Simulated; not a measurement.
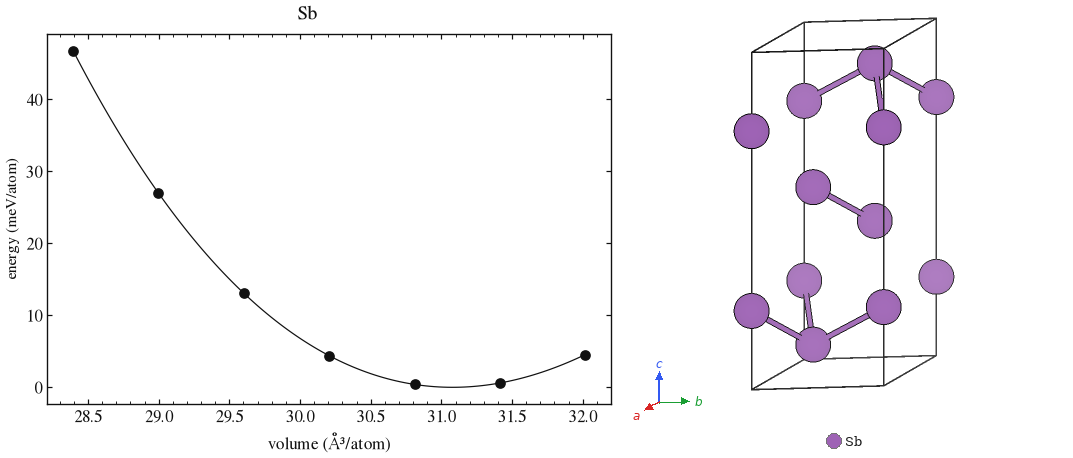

The picture above shows the energy against volume for Sb, space group R-3m (No. 166). The conventional cell is drawn beside the plot.

Starting cell:
```yaml
crystal:
  lattice:
    - [2.15420, 1.24373, 3.75800]
    - [-2.15420, 1.24373, 3.75800]
    - [0.00000, -2.48746, 3.75800]
  atoms:
    - { symbol: Sb, position: [0.76651, 0.76651, 0.76651] }
    - { symbol: Sb, position: [0.23349, 0.23349, 0.23349] }
```

How it was computed, with an electronic-structure code: plane-wave DFT, no spin polarisation; energies at scaled volumes of the given cell, shape and fractions fixed, counted from the fit's minimum, third-order Birch-Murnaghan fit. Level: r2SCAN.

- k mesh: 8×8×8
- occupations: Fermi–Dirac
- smearing width: 0.05 eV
- potentials: built-in PAW
- wave cutoff: 500 eV
- density cutoff: 2000 eV

This calculation gives: equilibrium volume 31.08 Å³/atom and bulk modulus 54.4 GPa.

Now the level changes from r2SCAN to PBE. The second calculation uses wave cutoff 420.0 eV. Predict the effect.

The equilibrium volume rises from 31.08 to 31.70 Å³/atom (+2.0 %) and the bulk modulus falls from 54.4 to 50.0 GPa (−8.1 %).

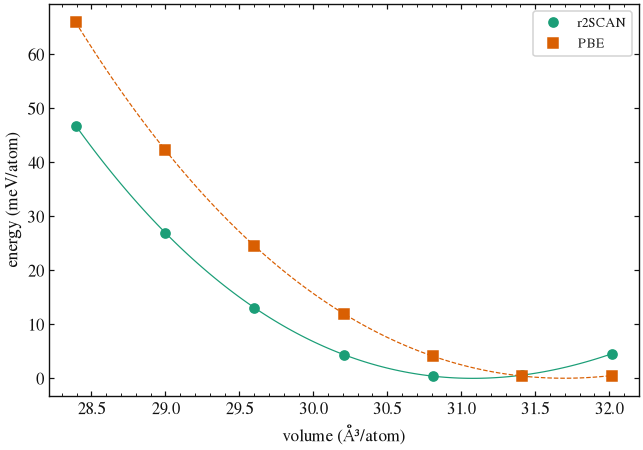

The two results together.

For both, limits of the calculation: shape and atomic fractions are frozen while scaling, which makes layered, chain and framework solids too stiff.

V0 and the bulk modulus come from third-order Birch–Murnaghan fits.

Wall time of the runs with 2 atoms in the input: PBE single point (7 runs), 1.9 to 2.8 s each; r2SCAN single point (7 runs), 5.8 to 8.2 s each; PBE equation of state, 16 s; r2SCAN equation of state, 48 s. They ran on 2 threads of Arm Neoverse V1. This isn't a like-for-like benchmark. The hosts were shared, and the program was a development build.
